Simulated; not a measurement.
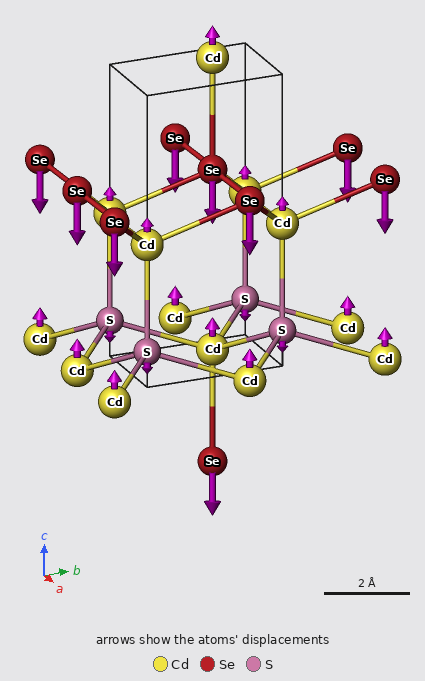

One vibrational mode of solid Cd2SeS at the zone centre. Displacements are drawn as purple arrows; their common scale and sign are arbitrary. Style: ball-and-stick. Shown: the cell of the calculation, slightly off an axis.

Method: DFT PBE, scalar-relativistic, plane waves, PAW.

The input:
```yaml
crystal:
  lattice:
    - [4.2874894095, 0.0, 0.0]
    - [-2.1437447048, 3.7130747471, 0.0]
    - [0.0, 0.0, 6.9974280276]
  atoms:
    - { symbol: Cd, position: [0.0, 0.0, 0.4891761647] }
    - { symbol: Cd, position: [0.3333333333, 0.6666666667, 0.01043429] }
    - { symbol: Se, position: [0.3333333333, 0.6666666667, 0.6264172807] }
    - { symbol: S, position: [0.0, 0.0, 0.1219712845] }
basis:
  ecutwfc: 420
kpoints:
  mp_grid: { grid: [6, 6, 4] }
hamiltonian:
  xc: pbe
scf:
  occupations: { method: fixed }
output:
  eigenvalues: true
phonons:
  method: dfpt
  dielectric: true
  rigid_motions: translations
  eigenvectors: true
  qmesh: [2, 2, 1]
  temperatures: { t_max: 1000, t_step: 100 }
  qpath:
    path:
      - [[0.0, 0.0, 0.0], [0.5, 0.0, 0.0], [0.33333333, 0.33333333, 0.0], [0.0, 0.0, 0.0], [0.0, 0.0, 0.5], [0.5, 0.0, 0.5], [0.33333333, 0.33333333, 0.5], [0.0, 0.0, 0.5]]
      - [[0.5, 0.0, 0.5], [0.5, 0.0, 0.0]]
      - [[0.33333333, 0.33333333, 0.5], [0.33333333, 0.33333333, 0.0]]
    npoints: 8
```

Run as
```bash
dft run input.yaml --threads 1 --pin off --max-ram 2560MiB --backend cpu --events-out ev --progress --plain --runs-dir out
```

Frequencies are those without the non-analytic (LO–TO) term.

What mode is this, and where does it lie in the spectrum?

This is the A₁ mode at 20.0 meV, optical level 3 of 6, counted from below, infrared- and Raman-active by symmetry. The Se and S sublattices move against the Cd (1b) and Cd (1a) sublattices, along c; it stretches the Cd–Se bonds (2.69 Å); the kinetic energy is shared as Se 68 %, Cd 30 %, S 2 %. Its infrared intensity is 4.4 (D/Å)²/amu.

Timing: the PBE phonon run behind this took 7.5 min of wall time on one thread of Intel Xeon 6975P-C (Granite Rapids), with a peak memory of 1.8 GiB. The host was shared, and the program was a development build.
